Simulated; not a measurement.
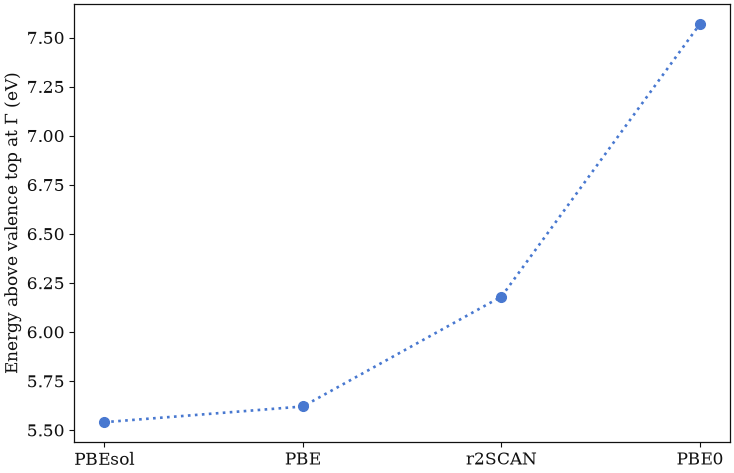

Lowest conduction level at Γ, counted from the valence-band top at Γ, by several methods on one cell of zincblende BeS, space group F-43m, 2 atoms in the primitive cell, volume scaled by a factor 0.94; cubic a = 4.751 Å. All runs are without spin-orbit coupling and carry no moments. The cell is at 8 GPa in PBE. The smallest gap lies off these points.

| method | program | Γ (eV) |
| --- | --- | --- |
| PBEsol | unnamed code | 5.54 |
| PBE | unnamed code | 5.62 |
| r2SCAN | unnamed code | 6.18 |
| PBE0 | unnamed code | 7.57 |

Question: What does HSE06 give? It was run as: HSE06, built-in PAW, 6×6×6 k mesh, 420 eV cutoff, Fermi-Dirac smearing of 0.05 eV.

Answer: HSE06 screens off the long-range part of PBE0's exact exchange, so it lies between PBE and PBE0, here 0.73 eV under PBE0 at Γ. HSE06 gives 6.84 eV at Γ, which is +1.22 eV from PBE at Γ.

Question: How do the methods rank at Γ?

Answer: From low to high: PBEsol 5.54, PBE 5.62, r2SCAN 6.18, HSE06 6.84, PBE0 7.57 eV.

Settings. PBEsol: built-in PAW, 9×9×9 k mesh, 420 eV cutoff, Fermi-Dirac smearing of 0.05 eV. PBE: built-in PAW, 9×9×9 k mesh, 420 eV cutoff, Fermi-Dirac smearing of 0.05 eV. r2SCAN: built-in PAW, 9×9×9 k mesh, 500 eV cutoff, Fermi-Dirac smearing of 0.05 eV. PBE0: built-in PAW, 6×6×6 k mesh, 420 eV cutoff, Fermi-Dirac smearing of 0.05 eV.

These are five of the 7 methods that were run on this cell. PBEsol, r2SCAN, HSE06 and PBE0: the PAW data sets were made with another functional. LDA, GGA and most meta-GGA functionals understate gaps. HSE06 and PBE0: the k mesh is thin for exact exchange. Over all k points computed the smallest gap is 2.88 eV in PBEsol, 3.06 eV in PBE, 3.52 eV in r2SCAN, 3.91 eV in HSE06 and 4.62 eV in PBE0, and a mesh with an odd division can miss a smaller one.

Wall time of the runs with 2 atoms in the input: PBEsol single point, 1 s on one thread; PBE single point, 1.4 s on one thread; r2SCAN single point, 1.5 s on 2 threads; PBE0 single point, 5.9 s on one NVIDIA H100 GPU, with 2 threads; HSE06 single point, 11 s on one NVIDIA H100 GPU, with 2 threads. They ran on 1 to 2 threads of various AMD EPYC, Arm Neoverse and Intel Xeon processors, plus one NVIDIA H100 GPU for 2 of the runs. Each time covers all that its run computed. The hosts were shared, and the program was a development build.
